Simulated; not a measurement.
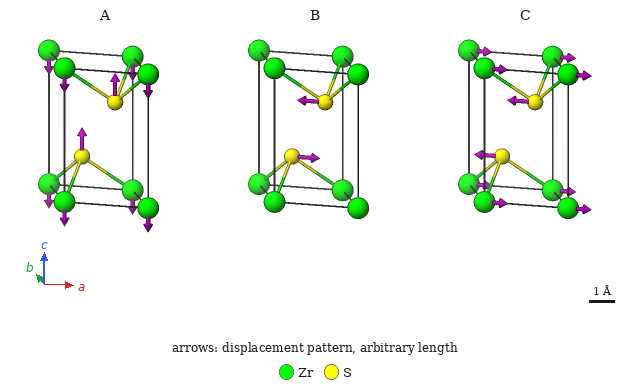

Three optical modes of solid ZrS2 relaxed at 3 GPa at the zone centre, in no order (one member of each degenerate set). The purple arrows are the displacements of the atoms (eigenvector over the root of the mass), of arbitrary overall length and sign. A ball-and-stick model of the cell of the calculation, seen from a free direction.

Level of theory: DFT PBE+D3(BJ), scalar-relativistic, plane waves, PAW. (plane-wave cutoff 420 eV; k-point mesh 12 × 12 × 8; occupations fixed; target pressure 3 GPa; no spin polarisation)

Frequencies are those without the non-analytic (LO–TO) term.

> Order them from the lowest to the highest frequency (imaginary ones first).

C (169 cm⁻¹), B (257 cm⁻¹), A (334 cm⁻¹). C, E_u: The S sublattice moves against the Zr sublattice, along a; the kinetic energy is shared as S 59 %, Zr 41 %. B, E_g: The Zr atoms stay at rest; all motion is along a; atoms of one kind move against one another, with no net shift of their sublattice. A, A₂u: The S sublattice moves against the Zr sublattice, along c; the kinetic energy is shared as S 59 %, Zr 41 %.

Cost: the PBE+D3(BJ) phonon run behind this needed 4.1 min of wall time on one thread of Intel Xeon Platinum 8488C (Sapphire Rapids), with a peak memory of 1.6 GiB. The command was `dft run input.yaml --threads 1 --pin off --max-ram 3072MiB --backend cpu --events-out ev --progress --plain --runs-dir out`. The host was shared, so the time is rough. The program was a development build.
